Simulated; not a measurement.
A periodic structure is given below.

```xyz
16
Lattice="5.6941 0.0000 0.0000 0.0000 5.6941 0.0000 0.0000 0.0000 5.6941" Properties=species:S:1:pos:R:3 pbc="T T T"
Fe    0.0000    0.0000    0.0000
Fe    1.4235    1.4235    4.2706
Fe    1.4235    4.2706    1.4235
Fe    4.2706    1.4235    1.4235
Fe    1.4235    1.4235    1.4235
Co    2.8471    0.0000    0.0000
Co    0.0000    0.0000    2.8471
Co    0.0000    2.8471    0.0000
Fe    2.8471    2.8471    2.8471
Fe    4.2706    4.2706    1.4235
Fe    4.2706    1.4235    4.2706
Fe    1.4235    4.2706    4.2706
Fe    4.2706    4.2706    4.2706
Co    0.0000    2.8471    2.8471
Co    2.8471    2.8471    0.0000
Co    2.8471    0.0000    2.8471
```

**What would you see if this were drawn?**

The formula is Fe₅Co₃. The atoms follow space group Im-3m (No. 229); the Bravais lattice is body-centred cubic. With Z = 2, the cell contains 10 Fe, 6 Co. Co is coordinated by eight Fe in a cubic arrangement at 2.47 Å. Fe takes two kinds of site: 2a with eight Fe in a cubic arrangement at 2.47 Å; 8c with six Co and two Fe in a cubic arrangement (2.47 Å to Co, 2.47 Å to Fe). Some metal-metal contacts may not be counted. The bonds build a three-dimensional framework.

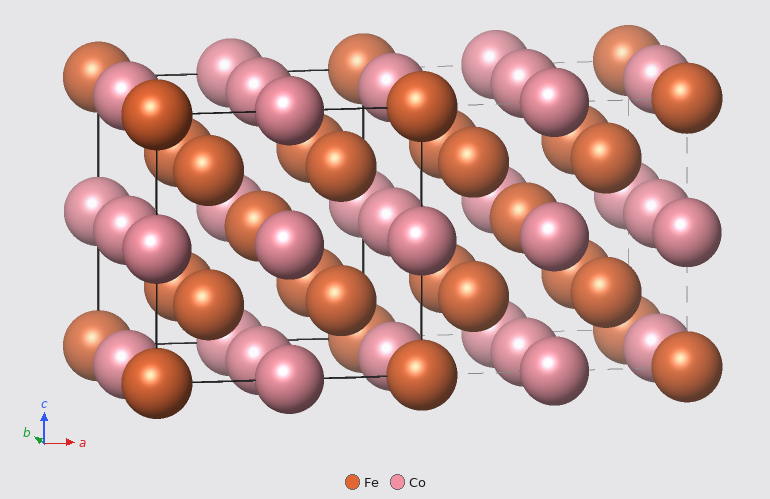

Structure drawing (spheres-only), viewed slightly off an axis. The drawing covers 2×1×1 cells, and the solid lines enclose one conventional unit cell. Colours: iron orange, cobalt pink.

Provenance: a structure listed in the Materials Project. It is drawn as it came out of a relaxation with DFT PBE, scalar-relativistic, plane waves, PAW.

Run time: the PBE cell relaxation behind this (8 atoms in its input) took 2.5 min (wall time) on one thread of Intel Xeon 6975P-C (Granite Rapids), with a peak memory of 0.92 GiB. The command was `dft run input.yaml --threads 1 --pin off --max-ram 2560MiB --backend cpu --events-out ev --progress --plain --runs-dir out`. The host was shared with other jobs. The program was a development build.
